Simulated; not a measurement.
MnSi$_{31}$ (cell with a defect)

```
CELL_PARAMETERS angstrom
-5.43383 5.43383 5.43383
5.43383 -5.43383 5.43383
5.43383 5.43383 -5.43383
ATOMIC_POSITIONS crystal
Mn 0.25000 0.50000 0.00000
Si 0.25000 0.75003 0.74979
Si 0.25000 0.00000 0.50000
Si 0.50003 0.24979 0.00000
Si 0.25000 0.24979 0.25003
Si 0.50003 0.50000 0.74979
Si 0.50021 0.75021 0.50024
Si 0.75000 0.00000 0.00000
Si 0.50021 0.00024 0.25021
Si 0.74976 0.24997 0.74997
Si 0.75000 0.50000 0.50000
Si 0.99979 0.75003 0.00000
Si 0.75024 0.75021 0.25021
Si 0.99997 0.99976 0.74997
Si 0.99997 0.24997 0.49976
Si 0.99979 0.50000 0.25003
Si 0.99947 0.24947 0.74947
Si 0.99992 0.50000 0.50037
Si 0.00045 0.75008 0.25008
Si 0.25000 0.00037 0.74992
Si 0.99992 0.00037 0.00000
Si 0.25000 0.24992 0.50037
Si 0.25000 0.50000 0.25053
Si 0.50008 0.75008 0.75045
Si 0.25000 0.75053 0.00000
Si 0.49955 0.99963 0.49963
Si 0.50008 0.25045 0.25008
Si 0.75037 0.50000 0.74992
Si 0.50053 0.50000 0.00000
Si 0.74963 0.74955 0.49963
Si 0.74963 0.99963 0.24955
Si 0.75037 0.24992 0.00000
```

Spin-polarised.

All numbers below come from DFT PBEsol, scalar-relativistic, plane waves, PAW.

Core electrons are frozen (PAW), and the valence fields are smoothed inside the atomic spheres.

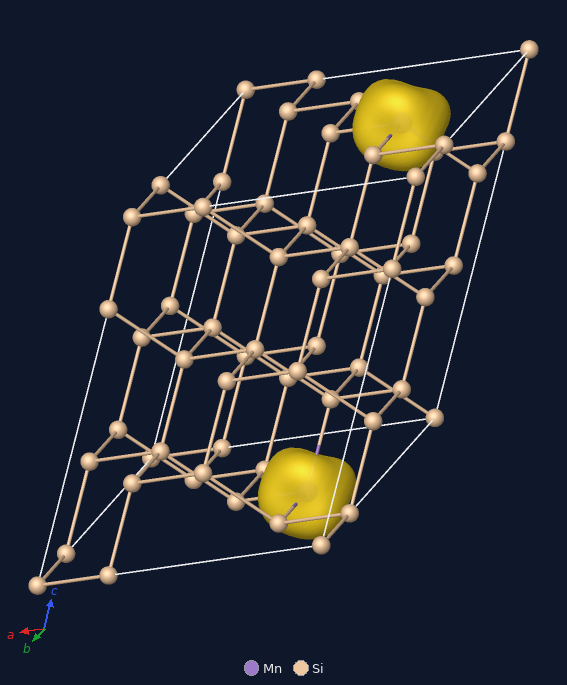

Figure 1. Isosurfaces of the spin density at +0.06 (yellow) and −0.06 e/Å³ (cyan), seen at an oblique angle. Sticks mark near contacts.

Question: Which atoms carry the moments, and with what signs?

Answer: The largest spin moments sit on Mn: +2.7 μB in one cell of 32 atoms, with smaller moments on Si (up to −0.05 μB): a single local moment. The cell of the calculation (32 atoms) carries 3.0 μB of net spin moment.

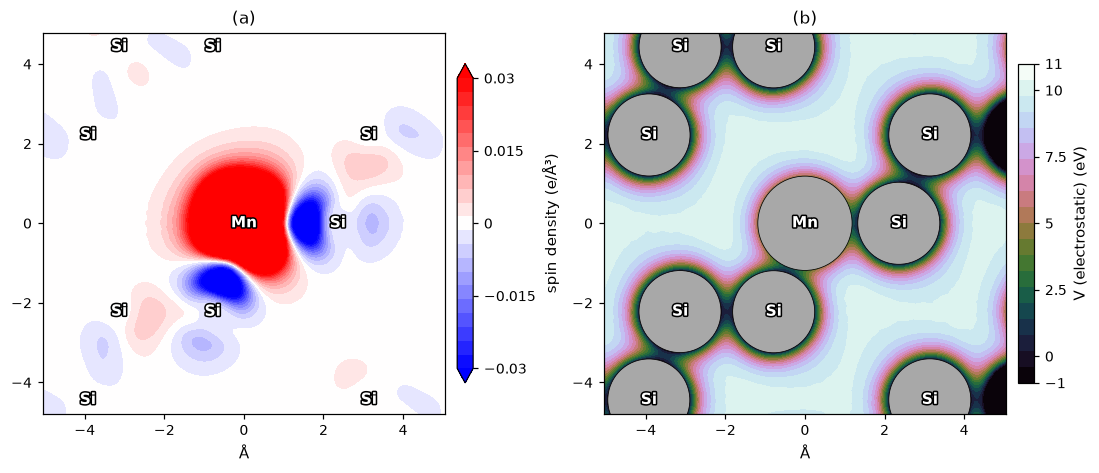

Figure 2. (a) magnetisation density (up minus down); (b) electrostatic potential energy of an electron on the (11̄0) plane of the calculation cell. Grey discs cover the atomic cores in the potential map.

Question: Interpret the plot.

Answer:
- Atoms in the plane: Mn and Si.
- Outside the cores the potential energy rises away from the atoms and is highest about 2.2 Å from the nearest atoms; its zero is arbitrary.

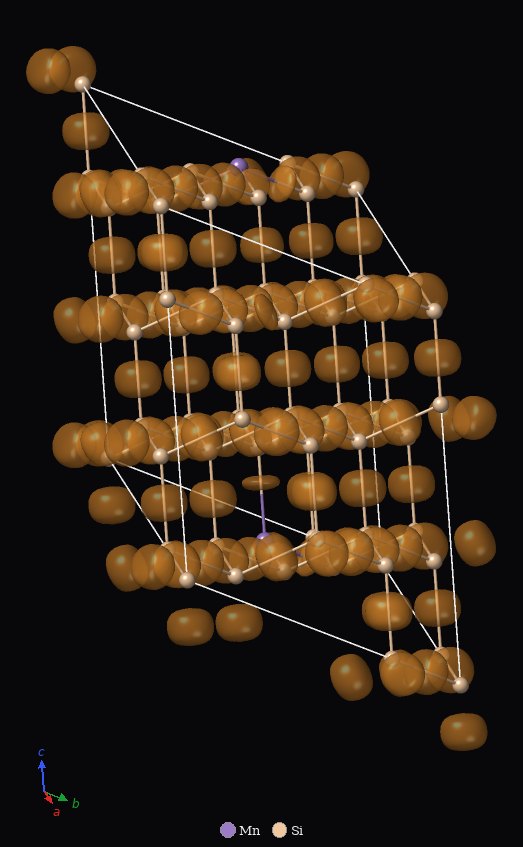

Figure 3. Isosurface of the ELF at 0.85 (orange), seen slightly off an axis. Core shells and regions of very low density are left out. Sticks mark near contacts.

Question: Identify the bonds, lone pairs and shells in this picture.

Answer: At this value the surface marks out 60 regions between bonded Si–Si atoms and four lobes of the valence shell of Si pointing towards Mn (polar bonds), counted in one cell of 32 atoms. Any copies at cell faces, edges or corners count once. Along the contacts the grid gives the following. Si–Si (2.35 Å): the ELF peaks at about 0.95 between the atoms. Mn–Si (2.36 Å): the ELF peaks at about 0.90 in the valence shell of Si, 0.9 Å from its nucleus, and is about 0.75 at the midpoint.

Question: Does the calculation give a band gap?

Answer: It is gapless in this calculation (a metal or semimetal).

A run of the PBEsol relaxation behind this (32 atoms in its input) took 60 s on 4 threads of Arm Neoverse V2, with a peak memory of 1.7 GiB. Launch command: `dft run input.yaml --threads 4 --pin off --max-ram 6144MiB --backend cpu --events-out ev --progress --plain --runs-dir out`. The host was shared with other jobs. The program was a development build.
